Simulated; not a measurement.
System: MgSe, space group Fm-3m (No. 225).

The cell holds 2 atoms.

How it was computed, with an electronic-structure code: volume and cell lengths of one structure relaxed by several density functionals; plane waves with PAW datasets, Γ-centred k mesh. All runs: no spin polarisation.

occupations Gaussian; smearing width 0.02 eV.

The space group named is that of the starting cell.

Predict the volume by functional. The cases: PBE+D3(BJ); PBE; PBEsol.

PBE+D3(BJ) gives 19.947 Å³/atom, PBEsol 20.241 Å³/atom and PBE 20.899 Å³/atom.

```
functional  volume (Å³/atom)  gap on the k mesh (eV)
PBE+D3(BJ)            19.947                   1.849
       PBE            20.899                   1.771
    PBEsol            20.241                   1.775
```

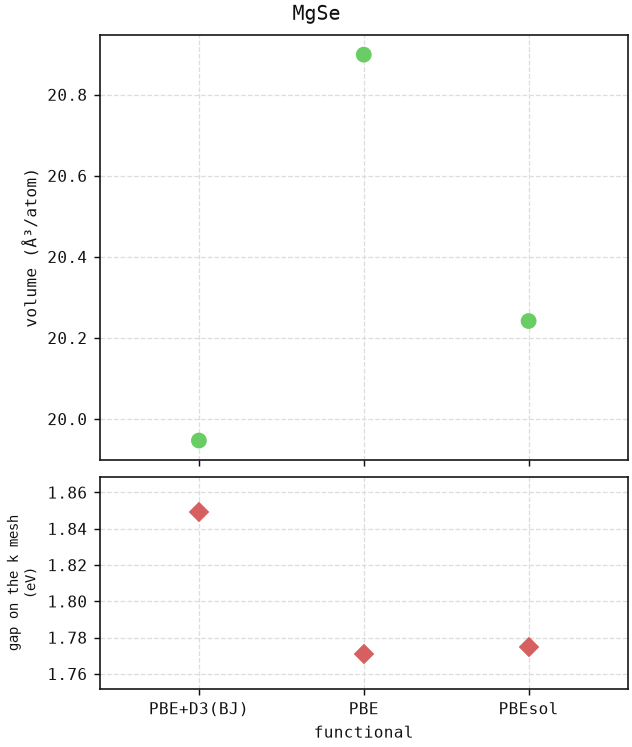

Timing: 3 of the runs behind this (inputs of 2 atoms) took 4.7 to 5.7 s of wall time each, on one thread of Arm Neoverse V2. The hosts were shared, so the times are rough. The program was a development build.
